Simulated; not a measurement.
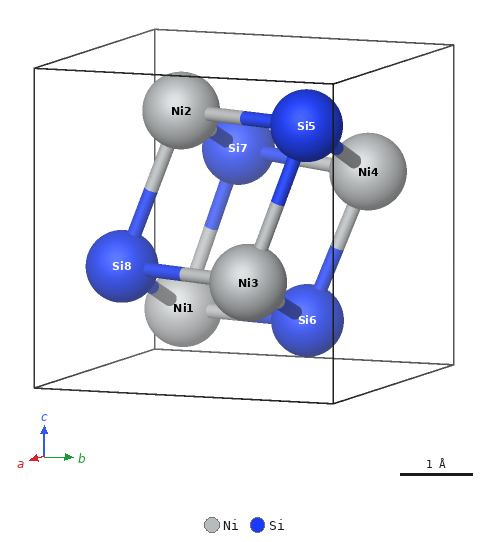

Figure 1. The structure as given in the input (ball-and-stick view of the cell of the calculation, seen slightly off an axis; atoms are numbered from 1 in the order of the input).

**Two runs on NiSi**

System: NiSi (8 atoms in the cell).
Method of the first run: Kohn-Sham DFT of a periodic cell, PBE, all-electron LAPW, scalar-relativistic, spin-polarised.

The structure derives from a Materials Project entry. Text and figures count atoms from 1; the logs count them from 0 in places.

## The input, the first run
```yaml
crystal:
  lattice:
    - [4.503694, 0.0, 0.0]
    - [0.0, 4.503694, 0.0]
    - [0.0, 0.0, 4.503694]
  atoms:
    - { symbol: Ni, position: [0.144521, 0.15394, 0.153017], spin: 1.0 }
    - { symbol: Ni, position: [0.657711, 0.35351, 0.843635], spin: 1.0 }
    - { symbol: Ni, position: [0.845677, 0.653445, 0.343098], spin: 1.0 }
    - { symbol: Ni, position: [0.34388, 0.851791, 0.638887], spin: 1.0 }
    - { symbol: Si, position: [0.841085, 0.846559, 0.8429] }
    - { symbol: Si, position: [0.342862, 0.649012, 0.163214] }
    - { symbol: Si, position: [0.161018, 0.344849, 0.664058] }
    - { symbol: Si, position: [0.652345, 0.153854, 0.345954] }
kpoints:
  mp_grid: { grid: [6, 6, 6] }
scf:
  occupations: { method: fermi_dirac, width: 0.05 }
hamiltonian:
  xc: pbe
  pseudopotentials: { kind: all_electron, lapw: { basis_error: 0.001 } }
magnetization:
  spin_polarized: true
output:
  forces: true
  stress: true
  eigenvalues: true
  populations: true
```

Launched with:
```bash
dft run input.yaml --threads 4 --pin off --max-ram 14336MiB --backend cpu --events-out ev --progress --plain --runs-dir out
```

Hardware: 4 threads of Intel Xeon @ 2.90GHz (Ice Lake), 128 GiB of memory available, shared host.

## Output, shortened to warnings, some set-up lines, iterations and results (the first run)
```
WARN: the starting moments were not kept: the SCF closed with an absolute magnetisation of 7.6e-6 μB, where they sum to 4 μB in size (4 sites). That is at most 0.1 of that sum. Measured as dr2_m measures the in/out step, that magnetisation stands 6.6e-13 eV from none, at or under the dr2_threshold of 1.0e-7 eV: it is no larger than a step whose dr2_m would equal this threshold. The system may …
Basis set: ecut = 297.12562670032037 eV, 1045 PW (Γ), exchange–correlation at level 2
Symmetry: 1 space group operations
k-points: 112 of 216 (time reversal used)
Initial density: superposition of atomic densities (chi_scale 0.1, normalization cell)
[...]
SCF iter   1: F=—  HF=-197104.436716 eV  |F-HF|=—  |Δ(HF+E_count)|=         —  Δρ=4.43e-2 (↑2.48e-2 ↓4.43e-2)  dr2=2.23e0  dr2_m=7.61e-1  M=0.373 μB ∫|m|=0.602 μB  β_m=0.30  …
SCF iter   2: F=—  HF=-197104.229849 eV  |F-HF|=—  |Δ(HF+E_count)|=   2.07e-1  Δρ=2.98e-2 (↑1.99e-2 ↓2.98e-2)  dr2=8.57e-1  dr2_m=4.03e-1  M=0.286 μB ∫|m|=0.490 μB  β_m=0.58  …
SCF iter   3: F=—  HF=-197105.533772 eV  |F-HF|=—  |Δ(HF+E_count)|=    1.30e0  Δρ=2.11e-2 (↑1.30e-2 ↓2.11e-2)  dr2=1.67e0  dr2_m=2.41e-2  M=0.068 μB ∫|m|=0.165 μB  β_m=0.45  …
SCF iter   4: F=—  HF=-197103.644179 eV  |F-HF|=—  |Δ(HF+E_count)|=    1.89e0  Δρ=2.46e-3 (↑2.46e-3 ↓2.22e-3)  dr2=2.25e-2  dr2_m=1.64e-4  M=0.022 μB ∫|m|=0.079 μB  β_m=0.72  …
SCF iter   5: F=—  HF=-197103.655643 eV  |F-HF|=—  |Δ(HF+E_count)|=         —  Δρ=1.30e-3 (↑1.30e-3 ↓1.23e-3)  dr2=9.19e-3  dr2_m=1.54e-5  M=0.009 μB ∫|m|=0.030 μB  β_m=0.86  …
[... 5 lines ...]
SCF iter  11: F=—  HF=-197103.654517 eV  |F-HF|=—  |Δ(HF+E_count)|=   1.51e-7  Δρ=7.39e-6 (↑7.39e-6 ↓7.03e-6)  dr2=2.99e-7  dr2_m=8.78e-10  M=-0.000 μB ∫|m|=0.000 μB  …
SCF iter  12: F=—  HF=-197103.654517 eV  |F-HF|=—  |Δ(HF+E_count)|=   1.17e-7  Δρ=3.55e-6 (↑3.55e-6 ↓3.35e-6)  dr2=5.45e-8  dr2_m=2.70e-10  M=-0.000 μB ∫|m|=0.000 μB  …
SCF iter  13: F=—  HF=-197103.654517 eV  |F-HF|=—  |Δ(HF+E_count)|=   1.42e-8  Δρ=1.18e-6 (↑1.18e-6 ↓1.16e-6)  dr2=8.26e-9  dr2_m=1.15e-11  M=-0.000 μB ∫|m|=0.000 μB  …
SCF iter  14: F=-197103.654517 eV  HF=-197103.654517 eV  |F-HF|=4.83e-9  |Δ(HF+E_count)|=   3.00e-9  Δρ=4.74e-7 (↑4.71e-7 ↓4.74e-7)  dr2=1.44e-9  dr2_m=1.57e-12  M=0.000 μB …
SCF 1 converged in 14 iterations: F = -197103.654517 eV  dr2 = 1.44e-9
WARN: the starting moments were not kept: the SCF closed with an absolute magnetisation of 7.6e-6 μB, where they sum to 4 μB in size (4 sites). That is at most 0.1 of that sum. Measured as dr2_m measures the in/out step, that magnetisation stands 6.6e-13 eV from none, at or under the dr2_threshold …
SCF converged after 14 iterations
Magnetization: 0.0000 μB (60.0000 up, 60.0000 down)
Absolute magnetization: 0.0000 μB (∫|ρ↑−ρ↓|)
Spin contamination: 0.0000 ħ² per cell (⟨S²⟩ above its minimum at these occupations)
Per-site moments (μB) at R_I (Å): [(6.972737374155713e-7, 1.2674006631496968), (6.495251358984433e-7, 1.2674006631496968), (7.155913905876332e-7, 1.2674006631496968), (6.715283635827518e-7, 1.2674006631496968), (7.672342672293553e-8, 1.0614279064345669), (6.773721761277329e-8, 1.0614279064345669), …
Free energy (F): -197103.654517 eV
Harris-Foulkes:  -197103.654517 eV  (|F-HF|=4.83e-9)
Internal energy: -197103.630315 eV  (E = F + TS)
E sigma→0 (E₀):  -197103.642416 eV
Entropy (-TS):   -0.024203 eV (-3.025 meV/atom)
Fermi energy:    17.579124 eV
--- Per-component energies (eV) ---
  E_band       = -3795.233397
  E_kinetic    = 199844.356127
  E_xc         = -9206.514569
[...]
```

For the second run the input was changed thus:
```diff
-    - { symbol: Ni, position: [0.144521, 0.15394, 0.153017], spin: 1.0 }
-    - { symbol: Ni, position: [0.657711, 0.35351, 0.843635], spin: 1.0 }
-    - { symbol: Ni, position: [0.845677, 0.653445, 0.343098], spin: 1.0 }
-    - { symbol: Ni, position: [0.34388, 0.851791, 0.638887], spin: 1.0 }
-    - { symbol: Si, position: [0.841085, 0.846559, 0.8429] }
-    - { symbol: Si, position: [0.342862, 0.649012, 0.163214] }
-    - { symbol: Si, position: [0.161018, 0.344849, 0.664058] }
-    - { symbol: Si, position: [0.652345, 0.153854, 0.345954] }
+    - { symbol: Ni, position: [0.149504, 0.149504, 0.149504], spin: 1.0 }
+    - { symbol: Ni, position: [0.649504, 0.350496, 0.850496], spin: 1.0 }
+    - { symbol: Ni, position: [0.850496, 0.649504, 0.350496], spin: 1.0 }
+    - { symbol: Ni, position: [0.350496, 0.850496, 0.649504], spin: 1.0 }
+    - { symbol: Si, position: [0.84683, 0.84683, 0.84683] }
+    - { symbol: Si, position: [0.34683, 0.65317, 0.15317] }
+    - { symbol: Si, position: [0.15317, 0.34683, 0.65317] }
+    - { symbol: Si, position: [0.65317, 0.15317, 0.34683] }
```

How does the second run compare with the first run?

With the same functional and potentials, the second run lies 8.2 meV per atom lower. The pressure goes from 2.19 to 1.74 GPa. The largest force goes from 0.564 to 0.026 eV/Å. The SCF takes 13 iterations against 14. The irreducible k-points go from 112 to 24. The plane waves at Γ go from 1045 to 1021. On the same kind of shared host the second run took about 0.2 times as long.

## Output, shortened to warnings, some set-up lines, iterations and results (the second run)
```
WARN: the starting moments were not kept: the SCF closed with an absolute magnetisation of 7.5e-7 μB, where they sum to 4 μB in size (4 sites). That is at most 0.1 of that sum. Measured as dr2_m measures the in/out step, that magnetisation stands 8.7e-15 eV from none, at or under the dr2_threshold of 1.0e-7 eV: it is no larger than a step whose dr2_m would equal this threshold. The system may …
Basis set: ecut = 286.8569462659325 eV, 1021 PW (Γ), exchange–correlation at level 2
Symmetry: 12 space group operations
k-points: 24 of 216 (time reversal used)
Initial density: superposition of atomic densities (chi_scale 0.1, normalization cell)
[...]
SCF iter   1: F=—  HF=-197104.476618 eV  |F-HF|=—  |Δ(HF+E_count)|=         —  Δρ=4.35e-2 (↑2.43e-2 ↓4.35e-2)  dr2=2.16e0  dr2_m=7.32e-1  M=0.377 μB ∫|m|=0.609 μB  β_m=0.30  …
SCF iter   2: F=—  HF=-197104.282249 eV  |F-HF|=—  |Δ(HF+E_count)|=   1.94e-1  Δρ=2.92e-2 (↑1.94e-2 ↓2.92e-2)  dr2=8.14e-1  dr2_m=3.88e-1  M=0.289 μB ∫|m|=0.496 μB  β_m=0.58  …
SCF iter   3: F=—  HF=-197105.669251 eV  |F-HF|=—  |Δ(HF+E_count)|=    1.39e0  Δρ=2.09e-2 (↑1.30e-2 ↓2.09e-2)  dr2=1.65e0  dr2_m=2.40e-2  M=0.068 μB ∫|m|=0.168 μB  β_m=0.44  …
SCF iter   4: F=—  HF=-197103.709224 eV  |F-HF|=—  |Δ(HF+E_count)|=    1.96e0  Δρ=2.43e-3 (↑2.43e-3 ↓2.20e-3)  dr2=2.14e-2  dr2_m=1.63e-4  M=0.023 μB ∫|m|=0.081 μB  β_m=0.72  …
SCF iter   5: F=—  HF=-197103.720860 eV  |F-HF|=—  |Δ(HF+E_count)|=         —  Δρ=1.30e-3 (↑1.30e-3 ↓1.24e-3)  dr2=9.34e-3  dr2_m=1.48e-5  M=0.009 μB ∫|m|=0.031 μB  β_m=0.86  …
SCF iter   6: F=—  HF=-197103.720227 eV  |F-HF|=—  |Δ(HF+E_count)|=   6.33e-4  Δρ=5.30e-4 (↑5.30e-4 ↓4.91e-4)  dr2=1.83e-3  dr2_m=7.26e-7  M=0.001 μB ∫|m|=0.003 μB  β_m=0.90  …
SCF iter   7: F=—  HF=-197103.719758 eV  |F-HF|=—  |Δ(HF+E_count)|=   4.69e-4  Δρ=1.18e-4 (↑1.18e-4 ↓9.21e-5)  dr2=7.31e-5  dr2_m=2.13e-7  M=-0.001 μB ∫|m|=0.002 μB  β_m=0.87 …
SCF iter   8: F=—  HF=-197103.719732 eV  |F-HF|=—  |Δ(HF+E_count)|=   2.56e-5  Δρ=2.78e-5 (↑2.78e-5 ↓2.33e-5)  dr2=1.99e-6  dr2_m=2.70e-8  M=-0.000 μB ∫|m|=0.001 μB  β_m=0.93 …
SCF iter   9: F=—  HF=-197103.719733 eV  |F-HF|=—  |Δ(HF+E_count)|=   2.59e-7  Δρ=6.51e-6 (↑6.51e-6 ↓6.09e-6)  dr2=1.30e-7  dr2_m=7.27e-10  M=-0.000 μB ∫|m|=0.000 μB  …
SCF iter  10: F=—  HF=-197103.719733 eV  |F-HF|=—  |Δ(HF+E_count)|=   2.22e-8  Δρ=2.04e-6 (↑1.89e-6 ↓2.04e-6)  dr2=1.21e-8  dr2_m=1.65e-10  M=0.000 μB ∫|m|=0.000 μB  β_m=0.96 …
SCF iter  11: F=—  HF=-197103.719733 eV  |F-HF|=—  |Δ(HF+E_count)|=  3.49e-10  Δρ=4.42e-7 (↑3.78e-7 ↓4.42e-7)  dr2=5.48e-10  dr2_m=1.51e-11  M=0.000 μB ∫|m|=0.000 μB  …
SCF iter  12: F=—  HF=-197103.719733 eV  |F-HF|=—  |Δ(HF+E_count)|=  2.04e-10  Δρ=8.05e-8 (↑6.44e-8 ↓8.05e-8)  dr2=1.55e-11  dr2_m=6.16e-13  M=0.000 μB ∫|m|=0.000 μB  …
SCF iter  13: F=-197103.719733 eV  HF=-197103.719733 eV  |F-HF|=4.66e-10  |Δ(HF+E_count)|=  2.04e-10  Δρ=2.63e-8 (↑2.63e-8 ↓2.47e-8)  dr2=1.94e-12  dr2_m=4.91e-14  M=0.000 μB …
SCF 1 converged in 13 iterations: F = -197103.719733 eV  dr2 = 1.94e-12
WARN: the starting moments were not kept: the SCF closed with an absolute magnetisation of 7.5e-7 μB, where they sum to 4 μB in size (4 sites). That is at most 0.1 of that sum. Measured as dr2_m measures the in/out step, that magnetisation stands 8.7e-15 eV from none, at or under the dr2_threshold …
SCF converged after 13 iterations
Magnetization: 0.0000 μB (60.0000 up, 60.0000 down)
Absolute magnetization: 0.0000 μB (∫|ρ↑−ρ↓|)
Spin contamination: 0.0000 ħ² per cell (⟨S²⟩ above its minimum at these occupations)
Per-site moments (μB) at R_I (Å): [(3.1117362908617e-8, 1.2863629044976224), (3.1117362908617e-8, 1.2863629044976224), (3.1117362908617e-8, 1.2863629044976224), (3.1117362908617e-8, 1.2863629044976224), (2.605724080950722e-8, 1.0746839853857026), (2.605724080950722e-8, 1.0746839853857026), …
Free energy (F): -197103.719733 eV
Harris-Foulkes:  -197103.719733 eV  (|F-HF|=4.66e-10)
Internal energy: -197103.695828 eV  (E = F + TS)
E sigma→0 (E₀):  -197103.707781 eV
Entropy (-TS):   -0.023904 eV (-2.988 meV/atom)
Fermi energy:    17.591086 eV
--- Per-component energies (eV) ---
  E_band       = -3794.658005
  E_kinetic    = 199843.632848
  E_xc         = -9206.479077
[...]
```

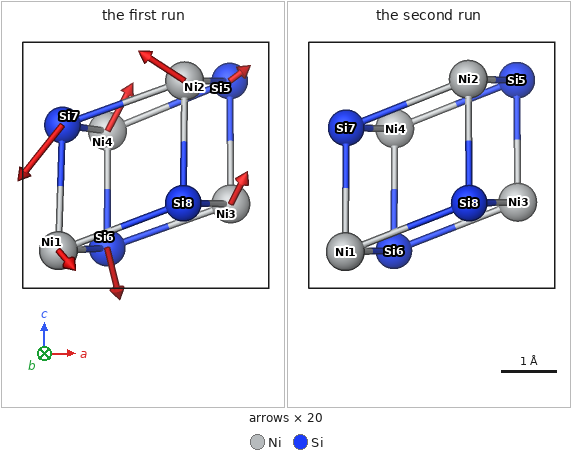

Figure 2. The two input geometries at one scale (ball-and-stick view of the cell of the calculation, along the b axis). The red arrows on the first give the shifts of the atoms relative to the cell, with their mean removed, magnified 20 times. The atom that moves furthest is Si7 (0.068 Å). By element the largest moves are Si 0.068 Å, Ni 0.052 Å. (The mean shift of all atoms is removed.) The cell doesn't change. Among the contacts that change: Ni3–Si7 2.457 → 2.361 Å, Ni4–Si6 2.532 → 2.436 Å, Ni2–Si6 2.419 → 2.361 Å, Ni1–Si7 2.365 → 2.406 Å.

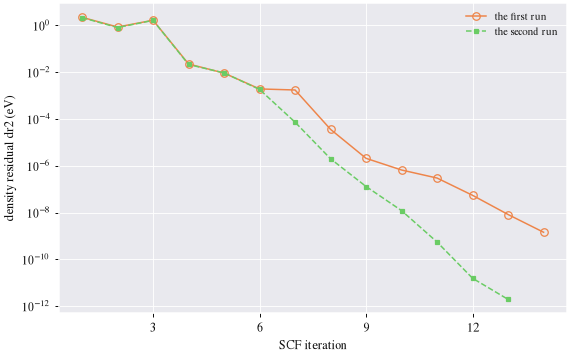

Figure 3. Convergence of the two runs: density residual dr2 against the SCF iteration. The first run takes 14 iterations in all, and the second run takes 13.

## The two runs side by side

```csv
quantity,the first run,the second run
outcome,converged,converged
free energy per atom (eV),−24637.9568,−24637.9650
"energy per atom, smearing taken to zero (eV)",−24637.9553,−24637.9635
gap on the mesh (eV),0.00,0.00
net moment of the cell (μB),0.00,0.00
absolute moment of the cell (μB),0.00,0.00
pressure (GPa),2.19,1.74
largest force (eV/Å),0.564,0.026
SCF iterations,14,13
irreducible k-points,112,24
plane waves at Γ,1045,1021
wall time (shared host),4.9 min,60 s
```

For both runs: Warnings: starting moments were lost or changed.
